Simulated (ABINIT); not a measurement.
The calculation's input:

```
pp_dirpath "./"
pseudos "Br.GGA_PBE-JTH.xml"

acell 3*1.0 Angstrom
rprim
    -1.4234917050     1.4234917050     3.5775173700
     1.4234917050    -1.4234917050     3.5775173700
     1.4234917050     1.4234917050    -3.5775173700
ntypat 1
znucl 35
natom 1
typat 1
xred
     0.0000000000     0.0000000000     0.0000000000

ecut 15.0
pawecutdg 30.0

kptopt 1
ngkpt 13 13 13
nshiftk 1
shiftk 0.0 0.0 0.0

ixc 11

nband 8
occopt 3
tsmear 0.05 eV

nstep 100
tolvrs 1.0e-9

iomode 3
prtwf 0
prteig 0
prtebands 0
enunit 1
prtden 1
prtvha 1
prtvclmb 1
prtpot 1
```

Command:

```sh
abinit run.abi > log 2>&1
```

Below, planes, directions and counts refer to the conventional cell (a = 2.85 Å, b = 2.85 Å, c = 7.16 Å, α = 90.00°, β = 90.00°, γ = 90.00°).

Space group I4/mmm; a cell that goes back to a database of computed crystals (as listed there, or changed since), not necessarily the ambient phase.

All numbers below come from Kohn-Sham DFT of a periodic cell, PBE, JTH PAW PBE v2.0 in ABINIT.

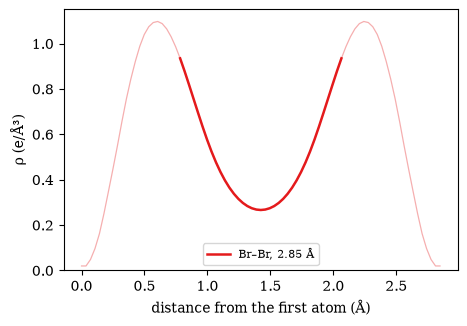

Br. Valence pseudo-density along straight lines between neighbouring atoms. Thin, pale parts lie inside the atomic spheres.

In a PAW calculation such maps are meaningful between the atoms, not at the nuclei.

Q: What can be read from the curves?

A: Br–Br (2.85 Å): the density is about 0.27 e/Å³ at the midpoint.

Cost: the PBE single point behind this needed 35 s of wall time on one thread of Arm Neoverse V1. The host was shared with other jobs, which can slow a run.
